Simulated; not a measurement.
GaAs: geometry relaxation (part 2 of 2)

The same run, continued: GaAs (slab, 6 atoms in the cell); DFT PBEsol, scalar-relativistic, plane waves, PAW, no spin polarisation; cutoff 420 eV, 9×9×1 k-mesh, Gaussian smearing of 0.05 eV. The structure derives from an entry of the Crystallography Open Database. The input holds or restrains some coordinates. It belongs to a series of runs on one base structure; here: clean slab, lower half held.

Geometry of the input (Å; fractional positions):
```
4.0010  0.0000  0.0000
-2.0005  3.4650  0.0000
0.0000  0.0000  24.3503
As 0.0000  0.0000  0.3491
Ga 0.3333  0.6667  0.3826
As 0.3333  0.6667  0.4832
Ga 0.6667  0.3333  0.5168
As 0.6667  0.3333  0.6174
Ga 0.0000  0.0000  0.6509
```

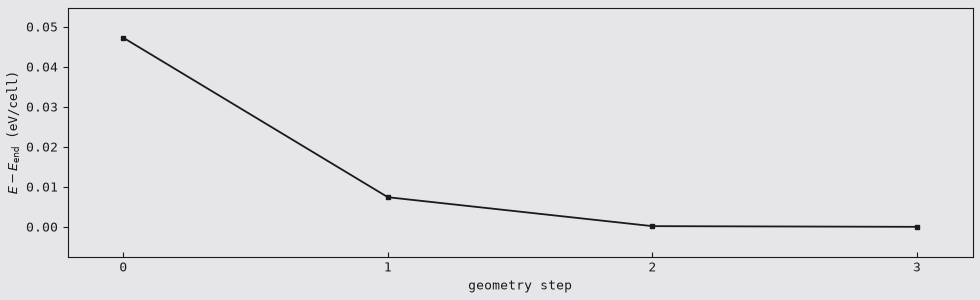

Fig. 1: Progress of the restrained relaxation, step by step (the first geometry is step 0 here and step 1 in the log).

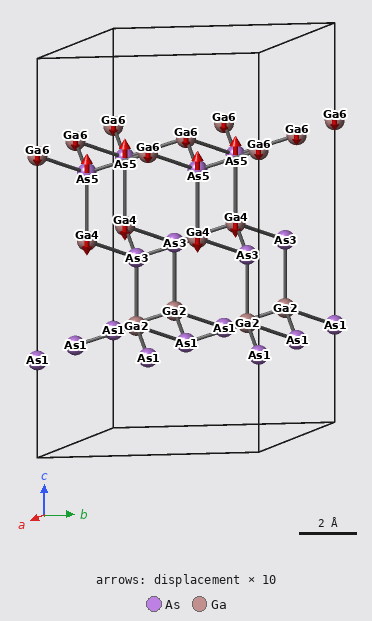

Fig. 2: The starting structure with the displacements as red arrows, magnified 10 times (ball-and-stick view of the 2 × 2 repeat of the cell, with the vacuum cut short, seen slightly off an axis). After 3 geometry steps the energy has fallen by 47.3 meV per cell of the calculation. The largest force component left free by the constraints goes from 0.81 to 0.0052 eV/Å. The largest move is that of As5, 0.070 Å. Largest moves by element: As 0.070 Å, Ga 0.053 Å. The cell doesn't change. Among the contacts that change: Ga4–As5 2.450 → 2.573 Å, As5–Ga6 2.450 → 2.417 Å, As3–Ga4 2.450 → 2.433 Å. Among the angles that change: Ga4–As5–Ga6 109.5° → 107.1°, Ga6–As5–Ga6 109.5° → 111.7°, As5–Ga6–As5 109.5° → 111.7°. (Atoms are counted from 1 in the order of the input.)

```
WARN: The output density's exchange-correlation potential varies sharply where the density is thin. Do not read a vacuum level from v_tot or v_xc, or from such a field of the output density. On a cell that repeats whose density bears no net charge and no dipole along the vacuum's axis use v_es (v_loc + v_h of the components); under efield.dipole_correction with no amplitude use v_es + v_field, which holds any external_charges[].barrier, or the levels of the report's work_function block, which leave it out; under a non-zero efield.amplitude the vacuum is tilted and has no level; on a cell that repeats and bears such a dipole with no correction it is tilted too, and efield.dipole_correction with no amplitude gives each side of its ramp a level where efield: is served; in a cell that repeats whose density bears a net charge (total_charge, or a fill off its count) it is curved and has none; of a slab under crystal.periodic whose density bears no net charge use v_es, which has a level on each side, short of where the two are joined; of another it falls or rises all the way out and has none; of a slab beside external_charges read slab_vacuum_level instead, which it has where they leave it neutral. The grid or the basis barely resolves most such structure, and the values can differ between equally converged runs; as a rule a tighter scf.convergence.dr2_threshold does not remove it. Where the density itself ripples (under the LDA too) a higher basis.ecutwfc lessens it. The files hold the spikes' plane waves up to the density's cutoff. Files: v_tot_of_output_density and the like, and their columns of v_z.tsv (output.write_potential); v_xc_of_output_density and the like, and their columns of v_comp_z.tsv (output.write_potential_components). Measured: with its Gaussian average of σ = 0.25 Å subtracted twice, the exchange-correlation potential is over 0.1 eV at 1 of the grid points where the equally averaged density (valence and model cores) is under 1e-3 e/Å³, and 0.167 eV at the most among them, at an averaged density of 3.3e-9 e/Å³. The input density's (outcome.potential() and, of a run that writes arrays, v_tot and v_xc) is over 0.1 eV, so measured, at 2 points of its own thin density, 0.162 eV at the most. See output.write_potential in the manual, Limitations
SCF converged after 8 iterations
Free energy (F): -25668.582127 eV
Harris-Foulkes:  -25668.582127 eV  (|F-HF|=2.90e-8)
Internal energy: -25668.575576 eV  (E = F + TS)
E sigma→0 (E₀):  -25668.578851 eV
Entropy (-TS):   -0.006551 eV (-1.092 meV/atom)
Fermi energy:    0.581176 eV
Dipole field:    D = 0.089568 V/Å  (p = 0.167096 e·Å, saw-weighted, corrected)
Work function:   Φ+ = 3.5029 eV   Φ− = 5.6839 eV
Levels:          The Fermi level and band energies are counted from a zero that moves with the ramp; work functions are not
--- Per-component energies (eV) ---
  E_band       = -1593.347547
  E_kinetic    = 655.297967
  E_local      = -81705.249637  (includes V_loc(G=0)·N_el)
  E_nonlocal   = -729.820109
  E_hartree    = 40565.289273
  E_xc         = -440.406951
  E_vxc        = -410.164093  (∫ρ·V_xc dr)
  E_paw        = -11223.756925  (= ΣΔE_a)
  E_vpaw       = -534.206590  (= ΣTr[D̂ρ^β])
  E_aug_tail   = -0.000355  (compensation charges beyond the density's cutoff)
  E_efield     = 0.007483  (sawtooth field / dipole correction)
  E_vefield    = 0.245378  (∫n·V_field dr)
  E_ewald      = 27204.575460
  E_core_change = 5.488220  (= ΣΔE_core)
  E_smearing   = -0.006551  (= −TS)
  E_closure    = 0.000000  (closes the sum)
  Σ components = -25668.582127   (vs F -25668.582127, Δ=0.00e0)
--- Forces (eV/Å), atoms counted from 1 ---
  atom   1  As     0.00000000     0.00000000     0.05008291
  atom   2  Ga    -0.00000000    -0.00000000    -0.58250971
  atom   3  As     0.00000000     0.00000000     0.52443900
  atom   4  Ga     0.00000000    -0.00000000     0.00522866
  atom   5  As     0.00000000     0.00000000    -0.00059955
  atom   6  Ga    -0.00000000    -0.00000000     0.00333044
  max |Σ_I F_I| component: 2.82e-5 eV/Å
--- Band table (eV; the first three rows and the last of 12) ---
  k-point 0: bands = ["-35.6148", "-35.6022", "-35.6022", "-35.5879", "-35.5879", "-34.9473", "-34.9438", "-34.9438", "-34.9346", "-34.9346", "-33.9995", "-33.9995", "-33.9722", "-33.9722", "-33.9665", "-15.1615", "-15.0914", "-15.0914", "-15.0316", "-15.0316", "-14.6474", "-14.5603", "-14.5603", "-14.5035", "-14.5035", "-13.8263", "-13.7163", "-13.7163", "-13.6600", "-13.6600", "-12.4950", "-11.6750", "-10.3672", "-5.5145", "-3.4730", "-1.1208", "-1.1208", "-0.8668", "-0.4008", "-0.4008", "0.7177", "0.7900", "0.7900", "1.3270", "1.8800", "2.4825", "4.0283", "4.0283", "4.1017", "4.6076", "4.6076"]
  k-point 1: bands = ["-35.6147", "-35.6022", "-35.6022", "-35.5879", "-35.5877", "-34.9472", "-34.9438", "-34.9437", "-34.9347", "-34.9346", "-33.9995", "-33.9993", "-33.9722", "-33.9722", "-33.9664", "-15.1619", "-15.0939", "-15.0897", "-15.0328", "-15.0292", "-14.6452", "-14.5661", "-14.5585", "-14.5048", "-14.5015", "-13.8220", "-13.7227", "-13.7147", "-13.6614", "-13.6580", "-12.3738", "-11.5598", "-10.2523", "-5.4834", "-3.5811", "-2.1736", "-1.7563", "-1.3634", "-0.6166", "-0.5886", "0.0276", "0.5793", "1.2733", "1.8147", "2.5441", "3.2728", "3.8032", "4.2239", "4.3993", "4.4912", "5.0335"]
  k-point 2: bands = ["-35.6145", "-35.6024", "-35.6022", "-35.5879", "-35.5873", "-34.9470", "-34.9439", "-34.9434", "-34.9348", "-34.9345", "-33.9995", "-33.9989", "-33.9724", "-33.9722", "-33.9662", "-15.1667", "-15.0963", "-15.0864", "-15.0357", "-15.0223", "-14.6425", "-14.5775", "-14.5547", "-14.5082", "-14.4956", "-13.8124", "-13.7378", "-13.7116", "-13.6649", "-13.6521", "-12.0274", "-11.2342", "-9.9267", "-5.5483", "-4.3885", "-3.2502", "-2.8980", "-1.8558", "-1.5805", "-1.0763", "0.0393", "0.1262", "1.0389", "2.0779", "2.8522", "3.4141", "4.1330", "4.6077", "5.0270", "5.1720", "5.5804"]
  k-point 11: bands = ["-35.6139", "-35.6026", "-35.6023", "-35.5872", "-35.5872", "-34.9464", "-34.9436", "-34.9433", "-34.9346", "-34.9345", "-33.9989", "-33.9987", "-33.9725", "-33.9724", "-33.9657", "-15.1832", "-15.0879", "-15.0869", "-15.0367", "-15.0119", "-14.6462", "-14.5852", "-14.5555", "-14.5077", "-14.4877", "-13.7873", "-13.7695", "-13.7136", "-13.6637", "-13.6447", "-10.7093", "-10.1340", "-8.8078", "-6.8406", "-6.3378", "-5.4193", "-4.1586", "-3.5501", "-2.7077", "-2.0317", "-1.6462", "0.1588", "0.6804", "2.9416", "3.4683", "4.8371", "5.0486", "5.7368", "5.8183", "6.3111", "7.1866"]
--- Relaxed structure (4 steps of the walk, 4 accepted, 0 SCFs on fresh bases) ---
  F+E_penalty+E_count = -25668.58212676 eV   max|allowed force component| = 5.229e-3 eV/Å
  atoms:
    - { symbol: As, position: [0.0, 0.0, 0.34907146120000004] }
    - { symbol: Ga, position: [0.33333333333333337, 0.6666666666666667, 0.38261113650000006] }
    - { symbol: As, position: [0.33333333333333337, 0.6666666666666667, 0.48323016240000005] }
    - { symbol: Ga, position: [0.6666666666666667, 0.33333333333333337, 0.5145795881601208] }
    - { symbol: As, position: [0.6666666666666667, 0.33333333333333337, 0.6202553572092001] }
    - { symbol: Ga, position: [-9.777284952532461e-19, -1.9554569904361478e-19, 0.6494247584862893] }
```

Trajectory as extended XYZ (Å, eV, eV/Å), 4 frames, from step=1 to step=4:
```
6
Lattice="4.0010 0.0000 0.0000 -2.0005 3.4650 0.0000 0.0000 0.0000 24.3503" Properties=species:S:1:pos:R:3:forces:R:3 step=1 energy=-25668.53487
As    0.0000    0.0000    8.5000    0.0000   0.0000   0.0416
Ga    0.0000    2.3100    9.3167    0.0000   0.0000  -0.4885
As    0.0000    2.3100   11.7668    0.0000   0.0000   0.5904
Ga    2.0005    1.1550   12.5835    0.0000   0.0000  -0.6125
As    2.0005    1.1550   15.0336    0.0000   0.0000   0.8081
Ga    0.0000    0.0000   15.8503    0.0000   0.0000  -0.3387
6
Lattice="4.0010 0.0000 0.0000 -2.0005 3.4650 0.0000 0.0000 0.0000 24.3503" Properties=species:S:1:pos:R:3:forces:R:3 step=2 energy=-25668.57473
As    0.0000    0.0000    8.5000    0.0000   0.0000   0.0439
Ga    0.0000    2.3100    9.3167    0.0000   0.0000  -0.5424
As    0.0000    2.3100   11.7668    0.0000   0.0000   0.5417
Ga    2.0005    1.1550   12.5515    0.0000   0.0000  -0.2549
As    2.0005    1.1550   15.0655    0.0000   0.0000   0.2785
Ga    0.0000    0.0000   15.8048    0.0000   0.0000  -0.0662
6
Lattice="4.0010 0.0000 0.0000 -2.0005 3.4650 0.0000 0.0000 0.0000 24.3503" Properties=species:S:1:pos:R:3:forces:R:3 step=3 energy=-25668.58196
As    0.0000    0.0000    8.5000    0.0000   0.0000   0.0495
Ga    0.0000    2.3100    9.3167    0.0000   0.0000  -0.5774
As    0.0000    2.3100   11.7668    0.0000   0.0000   0.5459
Ga    2.0005    1.1550   12.5354    0.0000   0.0000  -0.0086
As    2.0005    1.1550   15.1090    0.0000   0.0000   0.0238
Ga    0.0000    0.0000   15.8288    0.0000   0.0000  -0.0330
6
Lattice="4.0010 0.0000 0.0000 -2.0005 3.4650 0.0000 0.0000 0.0000 24.3503" Properties=species:S:1:pos:R:3:forces:R:3 step=4 energy=-25668.58213
As    0.0000    0.0000    8.5000    0.0000   0.0000   0.0501
Ga    0.0000    2.3100    9.3167    0.0000   0.0000  -0.5825
As    0.0000    2.3100   11.7668    0.0000   0.0000   0.5244
Ga    2.0005    1.1550   12.5302    0.0000   0.0000   0.0052
As    2.0005    1.1550   15.1034    0.0000   0.0000  -0.0006
Ga    0.0000    0.0000   15.8137    0.0000   0.0000   0.0033
```

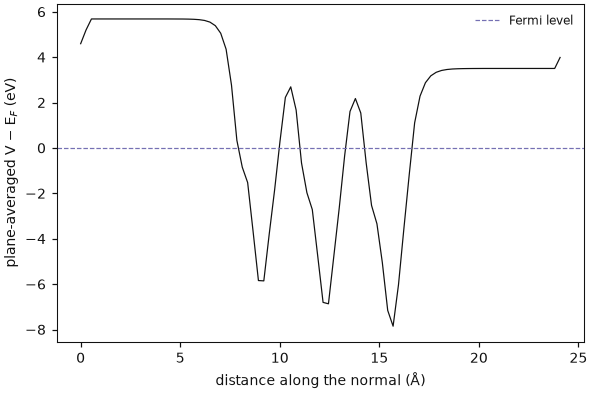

Fig. 3: Plane average of the electrostatic potential energy of an electron across the cell, from the Fermi level. The vacuum level lies 3.50 eV above the Fermi level on the upper side and 5.68 eV on the lower.

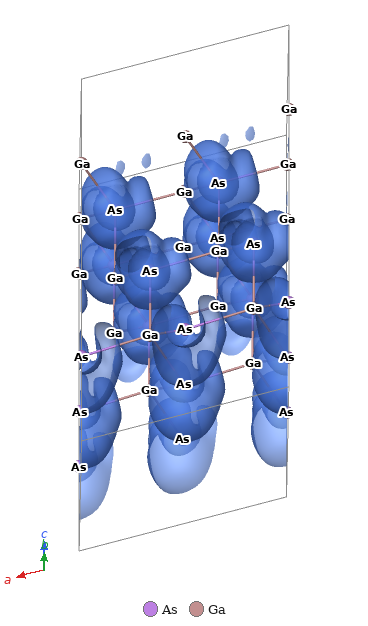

Fig. 4: Isosurface of the ELF at 0.6 (blue), seen at an oblique angle. Only the valence region is drawn (cores and ρ < 0.01 e/Å³ removed). Sticks mark near contacts. Values along some short contacts: Ga–As (2.57 Å): the ELF is about 0.65 at the midpoint. In a PAW calculation such maps are meaningful between the atoms, not at the nuclei.

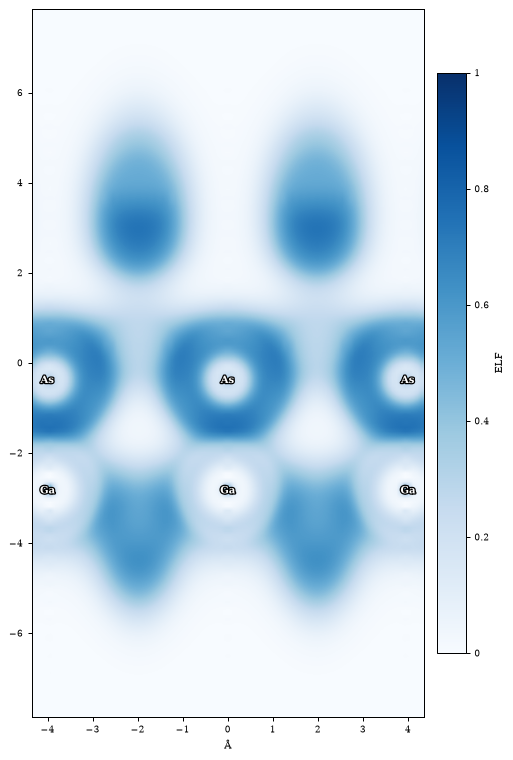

Fig. 5: Electron localisation function on the (11̄0) plane of the calculation cell, a cut from vacuum to vacuum. The section cuts through Ga and As sites. The strong features right at Ga lie inside the PAW spheres (semicore, d or f shells) and say nothing about bonding.

Summary:

| quantity | value |
| --- | --- |
| outcome | converged under the restraints of the input |
| electrons treated | 84 |
| free energy | −25668.5821 eV |
| work function, top face | 3.50 eV |
| work function, bottom face | 5.68 eV |
| Fermi energy | 0.581 eV |
| gap on the k-point mesh | none (metallic) |
| final volume | 337.58 Å³ |
| work function (upper face) | 3.50 eV |
| largest force (length of the vector) at the end, held atoms and coordinates included | 0.583 eV/Å |
| wall time | 27 s (CPU time 1.7 min) |
| peak memory | 0.79 GiB |

Remarks:

The program warns: the exchange-correlation potential is rough where the density is thin.
